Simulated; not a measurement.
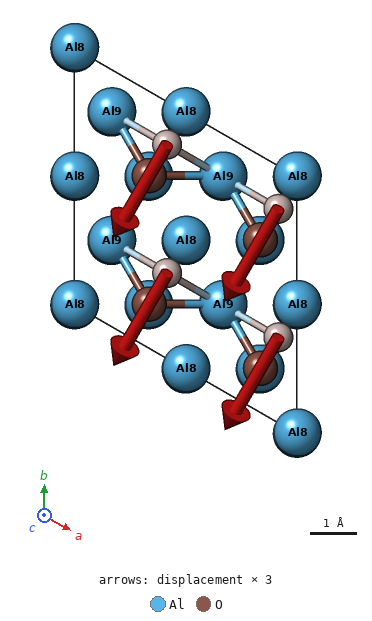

This is a constrained relaxation of a slab of composition Al9O (cut from the P6_3/mmc phase). The starting structure is drawn faded, the final one solid; red arrows show the displacements, magnified 3 times.

Style: ball-and-stick. Shown: the 2 × 2 repeat of the cell, outlined in the plane, without the vacuum, along the c axis.

Case: O put at a bridge Al-Al site. The slab is the (0 0 1) face of Al with O on it. 4 atoms are held fixed.

Theory: DFT PBEsol, scalar-relativistic, plane waves, PAW. (plane-wave cutoff 420 eV; k-point mesh 12 × 12 × 1; occupations gaussian; smearing width 0.1 eV; no spin polarisation; dipole correction; atoms relaxed in a fixed cell; force threshold 0.03 eV/Å; at most 70 steps)

**Atoms of which element are displaced furthest, and by how much?**

Oxygen: up to 0.95 Å, against 0.05 Å for aluminium.

**What did the optimiser do to the structure, and how much energy did it gain?**

Over 8 geometry steps the energy falls by 1.950 eV per cell of the calculation. The largest force component left free by the constraints goes from 4.7 to 0.015 eV/Å. The largest move is that of the O atom, 0.95 Å at 56° to the normal (−c side). By element the largest moves are O 0.95 Å, Al 0.05 Å. The cell stays as it was. Some distances before and after: Al–O 2.743 → 1.791 Å, Al–O 1.871 → 1.791 Å. New near contacts form: Al–O (2.74 → 1.79 Å). Bond angles that change, for instance: Al–O–Al 98.6° → 104.7°, O–Al–O 98.6° → 104.7°. The run took 2.7 min on 1 thread of Intel(R) Xeon(R) 6975P-C (Granite Rapids) (shared host), peak memory 0.65 GiB.

Limits of the set-up: the cell has an odd number of electrons but was run without spin polarisation; the periodic images lie only 2.8 Å apart, so the values are limited by the cell's size.
